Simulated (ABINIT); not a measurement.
**Optical-spectrum calculation of TiRh (part 2 of 2)**

The same run, continued: TiRh (P4/mmm, 2 atoms in the cell); Kohn-Sham DFT of a periodic cell, LDA, PseudoDojo NC SR LDA v0.4.1 standard, no spin polarisation (ABINIT 10.8.3); cutoff 1088.46 eV, 16×16×12 k-mesh, fermi-dirac of 0.136 eV. The structure derives from an entry of the Crystallography Open Database.

Geometry of the input (Å; fractional positions):
```
2.9880  0.0000  0.0000
0.0000  2.9880  0.0000
0.0000  0.0000  3.3500
Rh 0.0000  0.0000  0.0000
Ti 0.5000  0.5000  0.5000
```

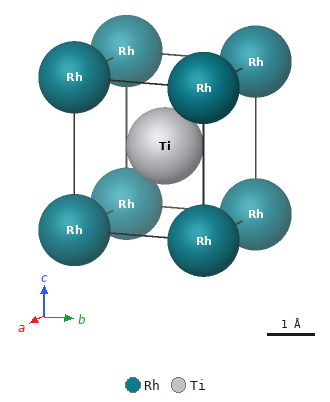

The input geometry (spheres-only view of the cell of the calculation, seen slightly off an axis). An atom can appear more than once, as a periodic image.

**Output, continued**
```
--- !ResultsGS
iteration_state: {dtset: 1, }
comment   : Summary of ground state results
lattice_vectors:
- [  5.6465017,   0.0000000,   0.0000000, ]
- [  0.0000000,   5.6465017,   0.0000000, ]
- [  0.0000000,   0.0000000,   6.3305825, ]
lattice_lengths: [   5.64650,    5.64650,    6.33058, ]
lattice_angles: [ 90.000,  90.000,  90.000, ] # degrees, (23, 13, 12)
lattice_volume:   2.0183784E+02
convergence: {deltae: -7.276E-12, res2:  7.360E-13, residm:  1.512E-03, diffor: null, }
etotal    :  -1.76724229E+02
entropy   :   0.00000000E+00
fermie    :   4.89958675E-01
cartesian_stress_tensor: # hartree/bohr^3
- [  4.25838755E-04,   0.00000000E+00,   0.00000000E+00, ]
- [  0.00000000E+00,   4.25838755E-04,   0.00000000E+00, ]
- [  0.00000000E+00,   0.00000000E+00,   3.75978577E-04, ]
pressure_GPa:  -1.2040E+01
xred      :
- [  0.0000E+00,   0.0000E+00,   0.0000E+00, Rh]
- [  5.0000E-01,   5.0000E-01,   5.0000E-01, Ti]
cartesian_forces: # hartree/bohr
- [ -0.00000000E+00,  -0.00000000E+00,  -0.00000000E+00, ]
- [ -0.00000000E+00,  -0.00000000E+00,  -0.00000000E+00, ]
force_length_stats: {min:   0.00000000E+00, max:   0.00000000E+00, mean:   0.00000000E+00, }
...

 Integrated electronic density in atomic spheres:
 ------------------------------------------------
 Atom  Sphere_radius  Integrated_density
    1        2.00000         14.09044242
    2        2.00000          9.48403142
================================================================================

 ----iterations are completed or convergence reached----

 Mean square residual over all n,k,spin=   88.297E-08; max=  15.118E-04
 reduced coordinates (array xred) for    2 atoms
       0.000000000000      0.000000000000      0.000000000000
       0.500000000000      0.500000000000      0.500000000000
 rms dE/dt=  0.0000E+00; max dE/dt=  0.0000E+00; dE/dt below (all hartree)
    1       0.000000000000      0.000000000000      0.000000000000
    2       0.000000000000      0.000000000000      0.000000000000

 cartesian coordinates (angstrom) at end:
    1      0.00000000000000     0.00000000000000     0.00000000000000
    2      1.49400000000000     1.49400000000000     1.67500000000000

 cartesian forces (hartree/bohr) at end:
    1     -0.00000000000000    -0.00000000000000    -0.00000000000000
    2     -0.00000000000000    -0.00000000000000    -0.00000000000000
 frms,max,avg= 0.0000000E+00 0.0000000E+00   0.000E+00  0.000E+00  0.000E+00 h/b

 cartesian forces (eV/Angstrom) at end:
    1     -0.00000000000000    -0.00000000000000    -0.00000000000000
    2     -0.00000000000000    -0.00000000000000    -0.00000000000000
 frms,max,avg= 0.0000000E+00 0.0000000E+00   0.000E+00  0.000E+00  0.000E+00 e/A
 length scales=  1.889726125908  1.889726125908  1.889726125908 bohr
              =  1.000000000000  1.000000000000  1.000000000000 angstroms
 Fermi (or HOMO) energy (hartree) =   0.48996   Average Vxc (hartree)=  -0.49260
 Eigenvalues (hartree) for nkpt= 216  k points:
 kpt#   1, nband= 19, wtk=  0.00260, kpt=  0.0313  0.0313  0.0417 (reduced coord)
  -2.40083   -1.59795   -1.22278   -1.22120   -1.22120   -0.73487   -0.73109   -0.73106
   0.22097    0.30196    0.30636    0.40119    0.40249    0.42675    0.50249    0.53507
   0.58005    0.58434    0.58700
      occupation numbers for kpt#   1
   2.00000    2.00000    2.00000    2.00000    2.00000    2.00000    2.00000    2.00000
   2.00000    2.00000    2.00000    2.00000    2.00000    1.99999    0.15076    0.00024
   0.00000    0.00000    0.00000
 prteigrs : prtvol=0 or 1, do not print more k-points.

--- !EnergyTerms
iteration_state     : {dtset: 1, }
comment             : Components of total free energy in Hartree
kinetic             :  6.20723410087843E+01
hartree             :  3.24467402061097E+01
xc                  : -2.74759904114801E+01
Ewald energy        : -1.32567252634844E+02
psp_core            :  5.23522693042523E+00
local_psp           : -1.23657730611810E+02
non_local_psp       :  7.22772603036193E+00
internal            : -1.76718939482453E+02
'-kT*entropy'       : -5.28923252765290E-03
total_energy        : -1.76724228714981E+02
total_energy_eV     : -4.80891124658643E+03
band_energy         : -1.48493531215165E+01
...

 Cartesian components of stress tensor (hartree/bohr^3)
  sigma(1 1)=  4.25838755E-04  sigma(3 2)=  0.00000000E+00
  sigma(2 2)=  4.25838755E-04  sigma(3 1)=  0.00000000E+00
  sigma(3 3)=  3.75978577E-04  sigma(2 1)=  0.00000000E+00

-Cartesian components of stress tensor (GPa)         [Pressure= -1.2040E+01 GPa]
- sigma(1 1)=  1.25286087E+01  sigma(3 2)=  0.00000000E+00
- sigma(2 2)=  1.25286087E+01  sigma(3 1)=  0.00000000E+00
- sigma(3 3)=  1.10616716E+01  sigma(2 1)=  0.00000000E+00

================================================================================
== DATASET  2 ==================================================================

--- !DatasetInfo
iteration_state: {dtset: 2, }
dimensions: {natom: 2, nkpt: 216, mband: 30, nsppol: 1, nspinor: 1, nspden: 1, mpw: 2473, }
cutoff_energies: {ecut:  40.0, pawecutdg:  -1.0, }
electrons: {nelect:   2.90000000E+01, charge:   0.00000000E+00, occopt:   3.00000000E+00, tsmear:   4.99791000E-03, }
meta: {optdriver: 0, ionmov: 0, optcell: 0, iscf: -3, paral_kgb: 0, }
...

 mkfilename : getden/=0, take file _DEN from output of DATASET   1.

 Exchange-correlation functional for the present dataset will be:
  LDA: Perdew-Wang 92 LSD fit to Ceperley-Alder data - ixc=7
  J.P.Perdew and Y.Wang, PRB 45, 13244 (1992)

 Real(R)+Recip(G) space primitive vectors, cartesian coordinates (Bohr,Bohr^-1):
 R(1)=  5.6465017  0.0000000  0.0000000  G(1)=  0.1771008  0.0000000  0.0000000
 R(2)=  0.0000000  5.6465017  0.0000000  G(2)=  0.0000000  0.1771008  0.0000000
 R(3)=  0.0000000  0.0000000  6.3305825  G(3)=  0.0000000  0.0000000  0.1579633
 Unit cell volume ucvol=  2.0183784E+02 bohr^3
 Angles (23,13,12)=  9.00000000E+01  9.00000000E+01  9.00000000E+01 degrees

 getcut: wavevector=  0.0000  0.0000  0.0000  ngfft=  36  36  40
         ecut(hartree)=     40.000   => boxcut(ratio)=   2.21933

 getcut : COMMENT -
  Note that boxcut > 2.2 ; recall that boxcut=Gcut(box)/Gcut(sphere) = 2
  is sufficient for exact treatment of convolution.
  Such a large boxcut is a waste : you could raise ecut
  e.g. ecut=   49.254101 Hartrees makes boxcut=2

--------------------------------------------------------------------------------

================================================================================

--- !BeginCycle
iteration_state: {dtset: 2, }
solver: {iscf: -3, nstep: 120, nline: 4, wfoptalg: 0, }
tolerances: {tolwfr: 1.00E-12, }
...

     iter   Etot(hartree)      deltaE(h)  residm     vres2
 Non-SCF case, kpt    1 (  0.03125  0.03125  0.04167), residuals and eigenvalues=
  2.10E-13  7.27E-13  2.29E-13  4.86E-13  9.76E-13  4.75E-13  5.60E-13  2.87E-13
  8.22E-13  8.03E-13  5.63E-13  2.17E-13  6.34E-13  6.45E-13  8.65E-13  9.14E-13
  3.10E-13  7.75E-13  4.13E-13  4.02E-13  4.19E-13  4.46E-13  9.95E-13  4.33E-13
  4.46E-13  3.05E-13  2.80E-13  5.95E-13  6.49E-08  3.47E-04
 -2.4008E+00 -1.5979E+00 -1.2228E+00 -1.2212E+00 -1.2212E+00 -7.3487E-01
 -7.3109E-01 -7.3106E-01  2.2097E-01  3.0196E-01  3.0636E-01  4.0119E-01
  4.0249E-01  4.2675E-01  5.0249E-01  5.3507E-01  5.8005E-01  5.8434E-01
  5.8700E-01  7.3102E-01  8.5435E-01  8.5515E-01  1.0464E+00  1.1055E+00
  1.1444E+00  1.1776E+00  1.1797E+00  1.2057E+00  1.4015E+00  1.4549E+00
 prteigrs : prtvol=0 or 1, do not print more k-points.

--- !ResultsGS
iteration_state: {dtset: 2, }
comment   : Summary of ground state results
lattice_vectors:
- [  5.6465017,   0.0000000,   0.0000000, ]
- [  0.0000000,   5.6465017,   0.0000000, ]
- [  0.0000000,   0.0000000,   6.3305825, ]
lattice_lengths: [   5.64650,    5.64650,    6.33058, ]
lattice_angles: [ 90.000,  90.000,  90.000, ] # degrees, (23, 13, 12)
lattice_volume:   2.0183784E+02
convergence: {deltae:  0.000E+00, res2:  0.000E+00, residm:  9.998E-13, diffor:  0.000E+00, }
etotal    :  -1.76724229E+02
entropy   :   0.00000000E+00
fermie    :   4.89958678E-01
cartesian_stress_tensor: null
pressure_GPa: null
xred      :
- [  0.0000E+00,   0.0000E+00,   0.0000E+00, Rh]
- [  5.0000E-01,   5.0000E-01,   5.0000E-01, Ti]
cartesian_forces: null
force_length_stats: {min: null, max: null, mean: null, }
...

 Integrated electronic density in atomic spheres:
 ------------------------------------------------
 Atom  Sphere_radius  Integrated_density
    1        2.00000         14.09044246
    2        2.00000          9.48403131
================================================================================

 ----iterations are completed or convergence reached----

 Mean square residual over all n,k,spin=   50.233E-14; max=  99.981E-14
 reduced coordinates (array xred) for    2 atoms
       0.000000000000      0.000000000000      0.000000000000
       0.500000000000      0.500000000000      0.500000000000

 cartesian coordinates (angstrom) at end:
    1      0.00000000000000     0.00000000000000     0.00000000000000
    2      1.49400000000000     1.49400000000000     1.67500000000000
 length scales=  1.889726125908  1.889726125908  1.889726125908 bohr
              =  1.000000000000  1.000000000000  1.000000000000 angstroms
 Eigenvalues (hartree) for nkpt= 216  k points:
 kpt#   1, nband= 30, wtk=  0.00260, kpt=  0.0313  0.0313  0.0417 (reduced coord)
  -2.40083   -1.59795   -1.22278   -1.22120   -1.22120   -0.73487   -0.73109   -0.73106
   0.22097    0.30196    0.30636    0.40119    0.40249    0.42675    0.50249    0.53507
   0.58005    0.58434    0.58700    0.73102    0.85435    0.85515    1.04638    1.10551
   1.14437    1.17758    1.17973    1.20575    1.40146    1.45490
      occupation numbers for kpt#   1
   2.00000    2.00000    2.00000    2.00000    2.00000    2.00000    2.00000    2.00000
   2.00000    2.00000    2.00000    2.00000    2.00000    1.99999    0.15076    0.00024
   0.00000    0.00000    0.00000    0.00000    0.00000    0.00000    0.00000    0.00000
   0.00000    0.00000    0.00000    0.00000    0.00000    0.00000
 prteigrs : prtvol=0 or 1, do not print more k-points.

--- !EnergyTerms
iteration_state     : {dtset: 2, }
comment             : Components of total free energy in Hartree
kinetic             :  6.20723404283334E+01
hartree             :  3.24467402061097E+01
xc                  : -2.74759904114801E+01
Ewald energy        : -1.32567252634844E+02
psp_core            :  5.23522693042523E+00
local_psp           : -1.23657730611810E+02
non_local_psp       :  7.22772630956736E+00
internal            : -1.76718939783699E+02
'-kT*entropy'       : -5.28923248768609E-03
total_energy        : -1.76724229016186E+02
...

--- !EnergyTermsDC
iteration_state     : {dtset: 2, }
comment             : '"Double-counting" decomposition of free energy'
band_energy         : -1.48493530332433E+01
Ewald energy        : -1.32567252634844E+02
psp_core            :  5.23522693042523E+00
xc_dc               : -3.45375607448972E+01
internal            : -1.76718939482560E+02
'-kT*entropy'       : -5.28923248768609E-03
total_energy_dc     : -1.76724228715047E+02
...

================================================================================
== DATASET  3 ==================================================================

--- !DatasetInfo
iteration_state: {dtset: 3, }
dimensions: {natom: 2, nkpt: 216, mband: 26, nsppol: 1, nspinor: 1, nspden: 1, mpw: 2473, }
cutoff_energies: {ecut:  40.0, pawecutdg:  -1.0, }
electrons: {nelect:   2.90000000E+01, charge:   0.00000000E+00, occopt:   3.00000000E+00, tsmear:   4.99791000E-03, }
meta: {optdriver: 8, wfk_task: 7, }
...

 mkfilename : getwfk/=0, take file _WFK from output of DATASET   2.

 Exchange-correlation functional for the present dataset will be:
  LDA: Perdew-Wang 92 LSD fit to Ceperley-Alder data - ixc=7
  J.P.Perdew and Y.Wang, PRB 45, 13244 (1992)

--------------------------------------------------------------------------------

 Computation of velocity matrix elements (DDK)

 Parameters extracted from the Abinit header:
    ecut:     40.0
    nkpt:    3072
    mband:   30
    nsppol:  1
    nspinor: 1
    useylm:  0
    inclvkb: 2
    bmin: 1, bmax: 30
    Computing diagonal and off-diagonal matrix elements
    Between band index bmin: 1, bmax: 30

== END DATASET(S) ==============================================================
================================================================================

 -outvars: echo values of variables after computation  --------
            acell      1.8897261259E+00  1.8897261259E+00  1.8897261259E+00 Bohr
           etotal1    -1.7672422871E+02
           etotal2    -1.7672422871E+02
           etotal3     0.0000000000E+00
            fcart1    -0.0000000000E+00 -0.0000000000E+00 -0.0000000000E+00
                      -0.0000000000E+00 -0.0000000000E+00 -0.0000000000E+00
            fcart3     0.0000000000E+00  0.0000000000E+00  0.0000000000E+00
                       0.0000000000E+00  0.0000000000E+00  0.0000000000E+00
            rprim      2.9880000000E+00  0.0000000000E+00  0.0000000000E+00
                       0.0000000000E+00  2.9880000000E+00  0.0000000000E+00
                       0.0000000000E+00  0.0000000000E+00  3.3500000000E+00
           strten1     4.2583875484E-04  4.2583875484E-04  3.7597857653E-04
                       0.0000000000E+00  0.0000000000E+00  0.0000000000E+00
           strten3     0.0000000000E+00  0.0000000000E+00  0.0000000000E+00
                       0.0000000000E+00  0.0000000000E+00  0.0000000000E+00
           xangst      0.0000000000E+00  0.0000000000E+00  0.0000000000E+00
                       1.4940000000E+00  1.4940000000E+00  1.6750000000E+00
             xred      0.0000000000E+00  0.0000000000E+00  0.0000000000E+00
                       5.0000000000E-01  5.0000000000E-01  5.0000000000E-01
 Calculation completed.
```

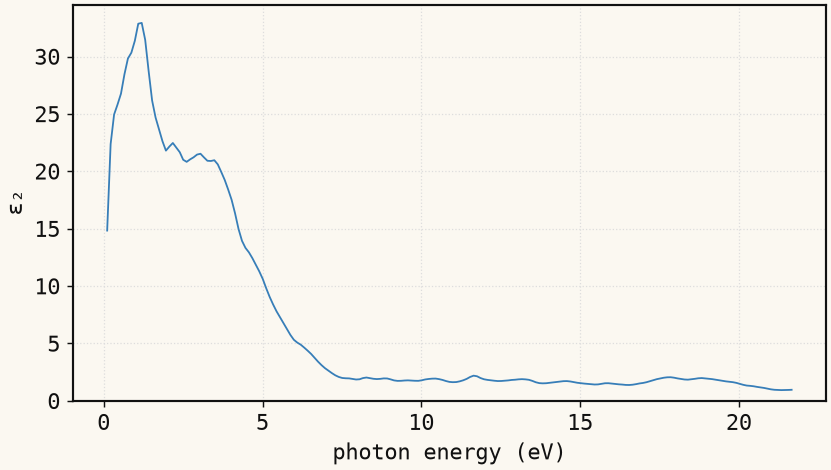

Imaginary part of the dielectric function (first component that the program prints). The highest peak, 32.9, lies at 1.20 eV.

**Summary**

| quantity | value |
| --- | --- |
| outcome | converged |
| space group (tolerance 0.01 Å) | P4/mmm (123) |
| electrons treated | 29 |
| free energy | −4808.9112 eV |
| pressure | −12.04 GPa |
| largest force (length of the vector) | under 0.001 eV/Å |

**Remarks**

Further notes kept with the run: Slow version without MPI-IO support. Processors send data to master. Points of doubt noted for this run: cutoff too low for stress; no intraband term. The cell is under a tension of 12.0 GPa at this level, so it is not at its volume of zero pressure.

Hardware: 4 MPI ranks of Arm Neoverse V2. The host was shared with other jobs.
